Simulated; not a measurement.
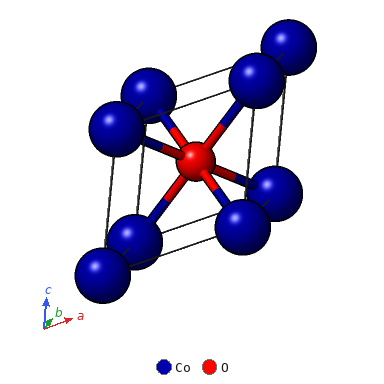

Ball-and-stick drawing of the structure, looking slightly off an axis. The edges of the simulation cell are marked.

This input was run:
```yaml
crystal:
  lattice:
    - [1.5453433645, 0.8922044075, 2.2984937075]
    - [-1.5453433645, 0.8922044075, 2.2984937075]
    - [0.0, -1.7844088149, 2.2984937075]
  atoms:
    - { symbol: Co, position: [0.0, 0.0, 0.0], spin: 2.7 }
    - { symbol: O, position: [0.5, 0.5, 0.5], spin: 0.34 }
basis:
  ecutwfc: 420
kpoints:
  mp_grid: { grid: [18, 18, 18] }
  band_path:
    path:
      - [[0.0, 0.0, 0.0], [0.5, 0.5, 0.5], [0.73288313, 0.26711687, 0.5]]
      - [[0.5, -0.26711687, 0.26711687], [0.5, 0.0, 0.0], [0.0, 0.0, 0.0], [0.38355844, -0.38355844, 0.0]]
      - [[0.61644156, 0.0, 0.38355844], [0.5, 0.0, 0.5], [0.0, 0.0, 0.0]]
    npoints: 14
hamiltonian:
  xc: pbesol
scf:
  occupations: { method: gaussian, width: 0.1 }
  n_extra_bands: 6
output:
  forces: true
  stress: true
  eigenvalues: true
  populations: true
  dos: { projected: true, de: 0.02, nscf_kmesh: { grid: [27, 27, 27] } }
  bader: true
  write_density: true
  write_potential: true
  elf: true
  volumetric_format: npy
magnetization:
  spin_polarized: true
```
Run as:
```sh
dft run input.yaml --threads 1 --pin off --max-ram 2560MiB --backend cpu --events-out ev --progress --plain --runs-dir out
```

Computational set-up: DFT PBEsol, scalar-relativistic, plane waves, PAW, a basis cut at 420 eV, Brillouin-zone sampling on an 18×18×18 mesh, Gaussian smearing of 0.1 eV, collinear spins. The state is ferromagnetic.

How charged are the atoms, by the Bader scheme?

Answer. Co +1.21 e; O -1.21 e.

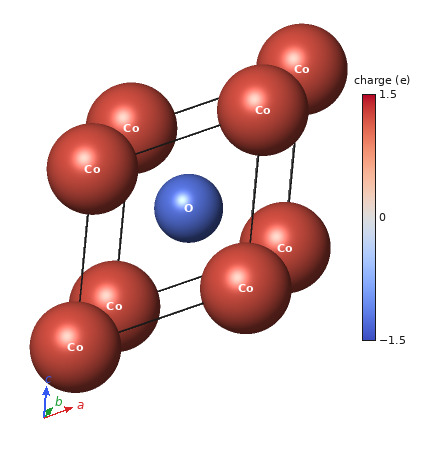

The atoms coloured by those charges.

Its origin is a structure listed in the Materials Project. Earlier steps of the study may have refined or changed the cell and positions. It went into a calculation with the program.

At this level of theory the cell isn't at rest (stretched, at -9 GPa), so its distances can differ from those at equilibrium, the more so the softer the solid, and its magnetic state may change on relaxation.

Run time: the PBEsol single point behind this (2 atoms in its input) took 82 s of wall time on one thread of AMD EPYC 7R43 (Zen 3), with a peak memory of 0.82 GiB. The host was shared, so the time is rough. The program was a development build.
